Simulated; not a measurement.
Convergence test: the smearing width is varied and all else is held.
Ti6O (P-31m, 7 atoms in the cell); DFT PBE, scalar-relativistic, plane waves, PAW; cutoff 420 eV, 6×6×4 k-mesh, Gaussian smearing.
ΔE is the free energy less its value at the smallest setting, 0.01 eV.
Dashed lines or grey bands mark the tolerance: 1 meV/atom and 0.1 GPa.
On logarithmic panels, open markers lie below the reference value and filled ones above.
The atoms sit off their equilibrium sites.
Values: 0.4 eV, 0.2 eV, 0.1 eV, 0.05 eV and 0.01 eV.

How do the results converge (to 1 meV/atom and 0.1 GPa)?

Answer. The free energy is within 1 meV/atom of the smallest setting's value from 0.05 eV down. It is off by 34 meV/atom at 0.4 eV, 7.6 meV/atom at 0.2 eV and 1.8 meV/atom at 0.1 eV (always below it). The pressure is within 0.1 GPa of the smallest setting's value from 0.1 eV down. It is 0.17 GPa at 0.4 eV, −0.19 GPa at 0.2 eV and −0.32 GPa at 0.01 eV. The free energy falls with the width because it holds the −TS term of the fractional occupations.

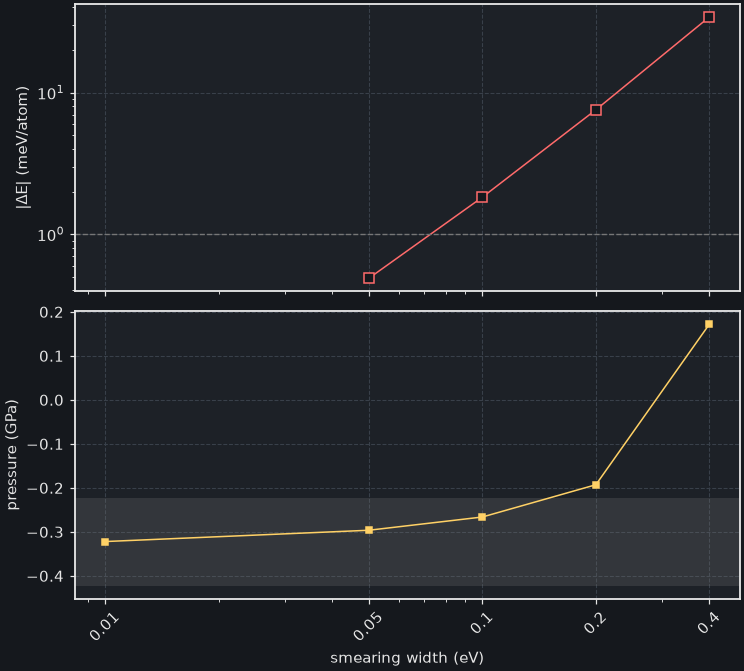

Timing: 5 timed runs behind this (PBE single point; inputs of 7 atoms) took 3.6 to 3.9 s of wall time each (median 3.8 s), on 2 threads of Intel Xeon at 2.7 GHz. The hosts were shared, so the times are rough. The program was a development build.
